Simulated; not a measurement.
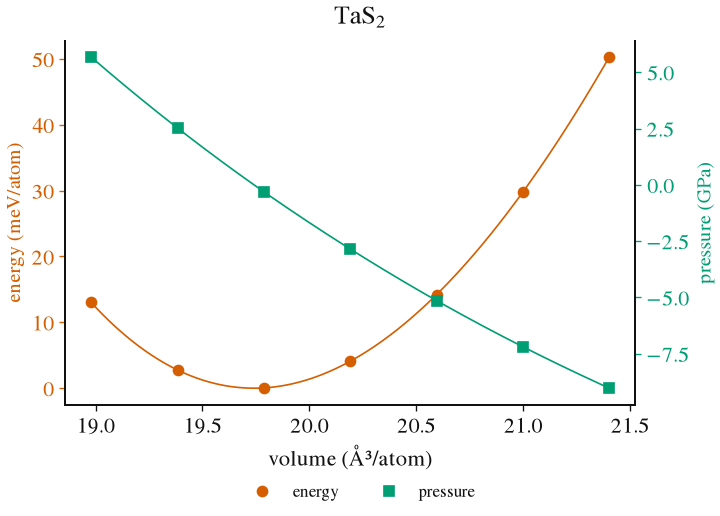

The figure shows the energy and pressure against volume for TaS₂, space group P6_3/mmc (No. 194).

Cell as given: a = 3.339 Å, b = 3.339 Å, c = 12.551 Å, α = 90.00°, β = 90.00°, γ = 120.00°; 6 atoms.

Computed with an electronic-structure code: plane-wave DFT, spinors without magnetism; energies at scaled volumes of the given cell, shape and fractions fixed, counted from the fit's minimum, third-order Birch-Murnaghan fit. Level: PBEsol, spin-orbit coupling, no spin polarisation.

k mesh 9×9×3; occupations Fermi–Dirac; smearing width 0.05 eV; potentials built-in PAW; wave cutoff 420 eV; density cutoff 1680 eV.

How stiff is the solid, and where is its volume at rest?

A third-order Birch–Murnaghan fit gives V0 = 19.74 Å³/atom, B0 = 133 GPa and B′ = 4.2.

Read off the course of the pressure.

It falls from 5.67 GPa at volume 18.98 Å³/atom to −9.03 GPa at 21.40 Å³/atom, and changes sign near 19.74 Å³/atom.

Caveats: shape and atomic fractions are frozen while scaling, which makes layered, chain and framework solids too stiff.

The PBEsol equation of state with spin-orbit coupling behind this (6 atoms in its input) took 2.5 min on 2 threads of Arm Neoverse V1. The host was shared, and the program was a development build.
